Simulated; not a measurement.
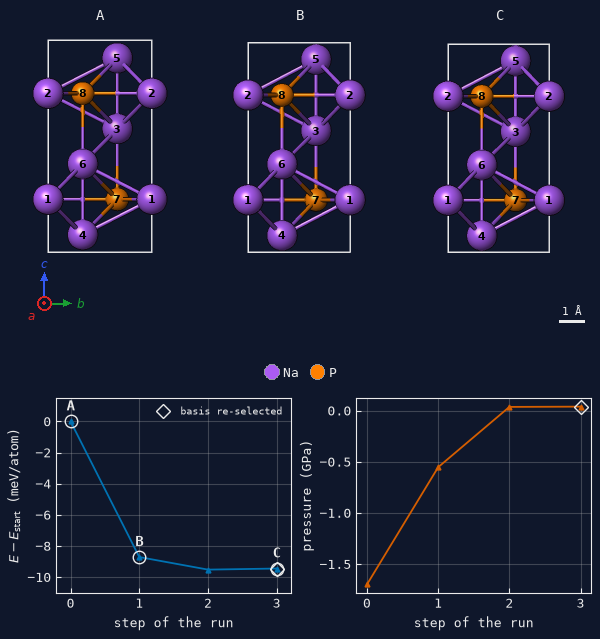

Frames of a relaxation of a crystal of Na₃P (set up in P6_3/mmc), marked on the history of the run. A ball-and-stick model of the cell of the calculation, seen along the a axis.

All numbers below come from an electronic-structure code, DFT PBE+D3(BJ), scalar-relativistic, plane waves, PAW. (plane-wave cutoff 420 eV; k-point mesh 6 × 6 × 4; occupations gaussian; smearing width 0.02 eV; no spin polarisation; cell and atoms relaxed; force threshold 0.02 eV/Å; at most 70 steps)

Q: Describe the path.

A: The largest moves relative to the cell, 0.026 Å, are those of Na3, Na4, Na5 and Na6. Na4 goes along −c. P stays in place. The drawn cell changes as follows: a = b 4.980 → 4.858 Å (−2.4 %), c 8.797 → 8.639 Å (−1.8 %); the volume changes by −6.5 %. Among the contacts that change: Na3–Na6 3.225 → 3.126 Å, Na3–P7 2.929 → 2.850 Å, Na1–P7 2.875 → 2.805 Å, Na3–P8 3.229 → 3.166 Å. The space group stays P6_3/mmc (No. 194). The energy falls by 9.4 meV per atom in 2 accepted moves (3 points after the start). Largest force component: 0.12 eV/Å at the start, 0.014 eV/Å at the end. The pressure goes from −1.70 to 0.04 GPa. At 1 point the geometry stayed and the basis and grid were re-selected for the new cell (energy shift of 0.1 meV per atom at most each time). The run took 12 s on 2 threads of Intel(R) Xeon(R) CPU @ 2.60GHz (Ice Lake) (shared host), peak memory 0.53 GiB. From step 0 to 1: Na atoms move most (0.03 Å), volume −4.5 %, energy −8.7 meV per atom. From step 1 to 3: volume −2.1 %, energy −0.7 meV per atom.
